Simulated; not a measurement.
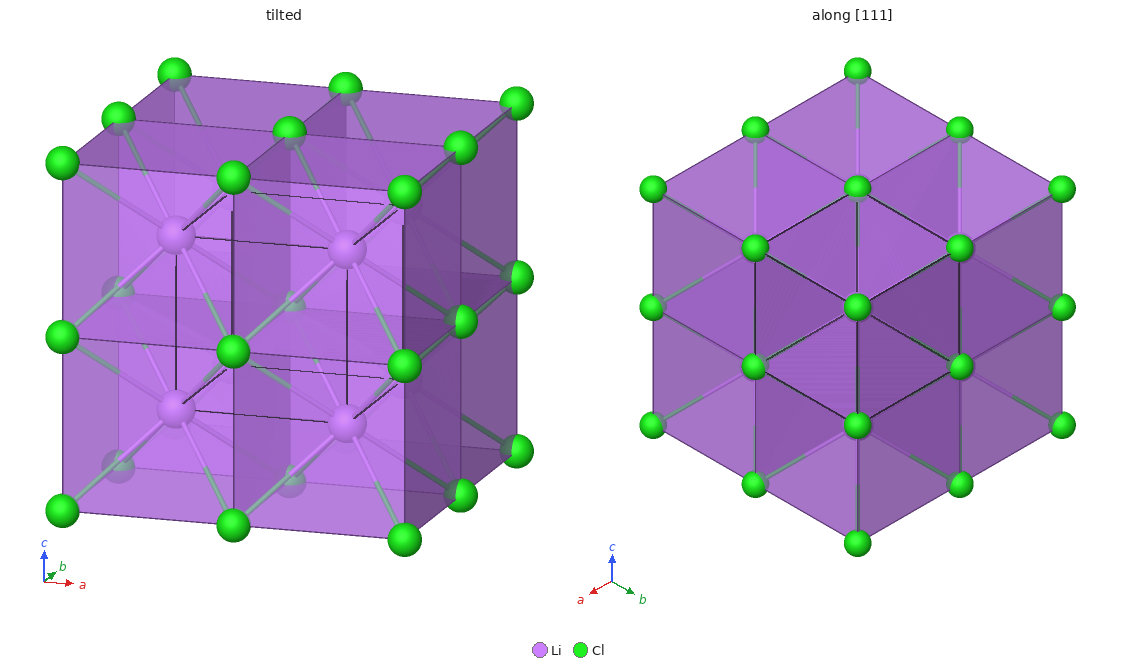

This polyhedral model is shown slightly off an axis and along [111]. The wireframe shows the conventional unit cell. Some atoms of the next cells are drawn as well. Cell: a = 3.272 Å, b = 3.272 Å, c = 3.272 Å, α = 90.00°, β = 90.00°, γ = 90.00°.

- The solid is LiCl.
- Its lattice is primitive cubic, its space group Pm-3m (No. 221).
- Type of structure: caesium chloride (CsCl, B2) type.
- Cell content 1 Li, 1 Cl; Z = 1.
- The polyhedra are LiCl8 cubes; they share corners, edges and faces.
- Li is coordinated by eight Cl in a cubic arrangement at about 2.8 Å. Around each Cl lie eight Li in a cubic arrangement at about 2.8 Å.
- The bonds build a three-dimensional framework.

Provenance: a structure listed in the Materials Project, with elements exchanged, so it need not be a known form of the compound. A relaxation with DFT r2SCAN, scalar-relativistic, plane waves, PAW gave the geometry drawn.

The r2SCAN cell relaxation behind this (2 atoms in its input) took 7.3 s (wall time) on one thread (processor not recorded). The program was a development build.
